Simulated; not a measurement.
A series of calculations on ZnPt$_{3}$

Part 1: Relaxation

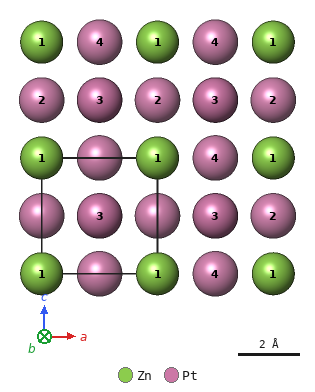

A crystal of ZnPt₃ (set up in Pm-3m), before the relaxation. A spheres-only model of the cell of the calculation, repeated 2 × 1 × 2 with one cell outlined, seen along the b axis.

Case: relaxed at 15 GPa.

The calculation used DFT PBEsol, scalar-relativistic, plane waves, PAW.

The input:
```yaml
crystal:
  lattice:
    - [3.8520297765, 0.0, 0.0]
    - [0.0, 3.8520297765, 0.0]
    - [0.0, 0.0, 3.8520297765]
  atoms:
    - { symbol: Zn, position: [0.0, 0.0, 0.0] }
    - { symbol: Pt, position: [0.0, 0.5, 0.5] }
    - { symbol: Pt, position: [0.5, 0.0, 0.5] }
    - { symbol: Pt, position: [0.5, 0.5, 0.0] }
basis:
  ecutwfc: 420
kpoints:
  mp_grid: { grid: [12, 12, 12] }
hamiltonian:
  xc: pbesol
scf:
  occupations: { method: fermi_dirac, width: 0.15 }
output:
  forces: true
  stress: true
  eigenvalues: true
relax:
  adjacent_minimum: "off"
  f_tol: 0.001
  max_steps: 60
  cell: { stress_tol: 0.02, p_target: 15.0 }
```

Launched with:
```bash
dft run input.yaml --threads 1 --pin off --max-ram 3072MiB --backend cpu --events-out ev --progress --plain --runs-dir out
```

### Predict the outcome.

No atom moves by more than 0.005 Å relative to the cell. The volume changes by −3.3 %, with a = b = c 3.852 → 3.809 Å (−1.1 %). Some distances before and after: Zn1–Pt2 2.724 → 2.693 Å, Pt2–Pt3 2.724 → 2.693 Å. The space group stays Pm-3m (No. 221). The energy rises by 29.3 meV per atom in 3 accepted moves (5 points after the start). With the target pressure of 15 GPa, the enthalpy E + pV changes by −15.4 meV per atom. All forces vanish by symmetry, so only the cell relaxes. The pressure goes from 5.02 to 15.01 GPa. The line search rejected the trial step at point 1 of the run, counted from 0. At 1 point the geometry stayed and the basis and grid were re-selected for the new cell (energy shift of 0.3 meV per atom at most each time). The run took 79 s on 1 thread of Arm Neoverse V1 (shared host), peak memory 0.44 GiB.

After the run, drawn alike:

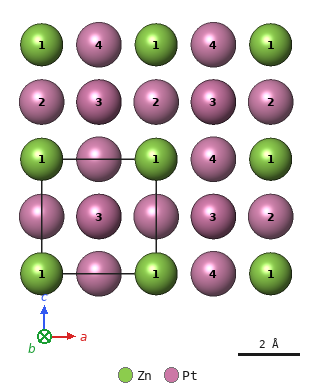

Part 2: Relaxation

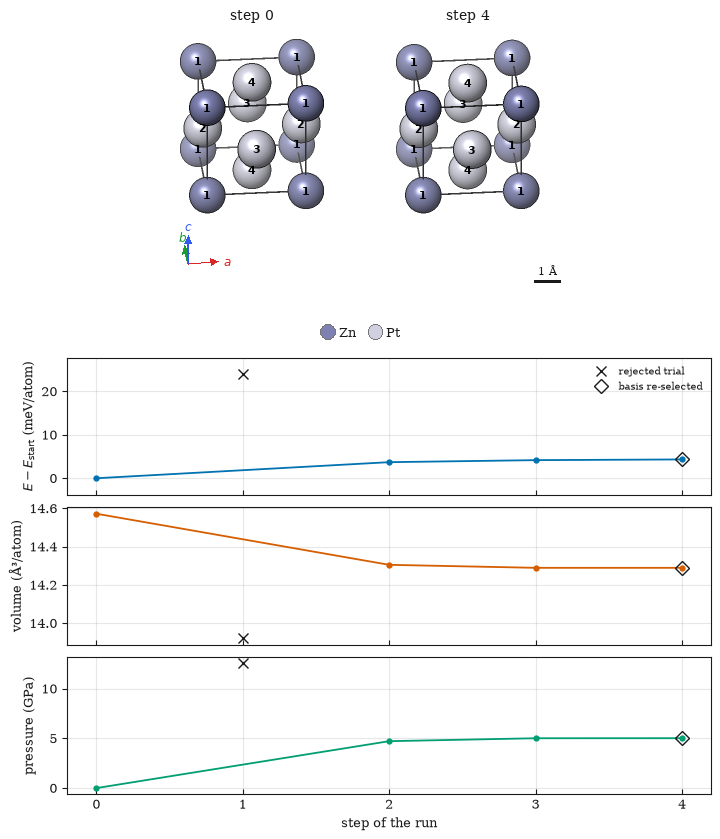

First and last geometry of a relaxation of crystalline ZnPt$_{3}$ (set up in Pm-3m), with the history of the run. Style: spheres-only. Shown: the cell of the calculation, from a free direction.

Case: relaxed at 5 GPa.

Theory: DFT PBEsol, scalar-relativistic, plane waves, PAW. (plane-wave cutoff 420 eV; k-point mesh 12 × 12 × 12; occupations fermi dirac; smearing width 0.15 eV; target pressure 5 GPa; no spin polarisation; cell and atoms relaxed; force threshold 0.001 eV/Å; at most 60 steps)

Question: Read the history and describe the run.

Answer: It converged. The atoms keep their places relative to the cell (all moves are under 0.005 Å). The drawn cell changes as follows: a = b = c 3.877 → 3.852 Å (−0.7 %); the volume changes by −1.9 %. Near-neighbour distances that change, for instance: Zn1–Pt2 2.742 → 2.724 Å, Pt2–Pt3 2.742 → 2.724 Å. The space group stays Pm-3m (No. 221). The energy rises by 4.3 meV per atom in 2 accepted moves (4 points after the start). With the target pressure of 5 GPa, the enthalpy E + pV changes by −4.5 meV per atom. All forces vanish by symmetry, so only the cell relaxes. Pressure: 0.00 GPa at the start and 5.02 GPa at the end. The line search rejected the trial step at point 1 of the run, counted from 0. The SCF was repeated once at an unchanged geometry on a basis and grid sized afresh for the cell, which shifted the energy by 0.2 meV per atom at most. The run took 69 s on 1 thread of Arm Neoverse V1, on a shared host, peak memory 0.44 GiB.

```json
{"step": "0", "E − E(0), meV/atom": "0.00", "pressure, GPa": "0.00", "volume, Å³/atom": "14.572", "note": ""}
{"step": "1", "E − E(0), meV/atom": "23.91", "pressure, GPa": "12.54", "volume, Å³/atom": "13.921", "note": "rejected"}
{"step": "2", "E − E(0), meV/atom": "3.70", "pressure, GPa": "4.72", "volume, Å³/atom": "14.305", "note": ""}
{"step": "3", "E − E(0), meV/atom": "4.17", "pressure, GPa": "5.01", "volume, Å³/atom": "14.289", "note": ""}
{"step": "4", "E − E(0), meV/atom": "4.33", "pressure, GPa": "5.02", "volume, Å³/atom": "14.289", "note": "same geometry, new basis"}
```

Part 3: A change

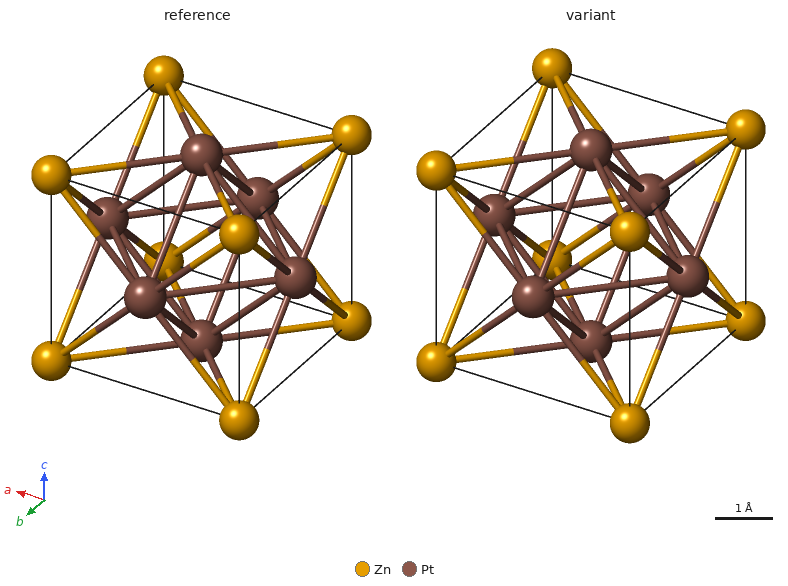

Left: crystalline ZnPt3 (set up in Pm-3m). Right: the same structure after one change, at the same scale. Style: ball-and-stick. Shown: the cell of the calculation, from a free direction.

All numbers below come from DFT PBEsol, scalar-relativistic, plane waves, PAW. (plane-wave cutoff 420 eV; k-point mesh 14 × 14 × 14; occupations gaussian; smearing width 0.1 eV; no spin polarisation)

Which change leads from the left to the right?

Equal strain along all axes, +3.0 %, is applied. Symmetry leaves the atoms no freedom, so this is a single point.

And its effect?

Energy change: +79.7 meV per atom. The pressure goes from 0.0 to −17.2 GPa. All forces vanish by symmetry. Near-neighbour distances before and after: Pt–Zn 2.740 → 2.822 Å, Pt–Pt 2.740 → 2.822 Å. The space group stays Pm-3m (No. 221).
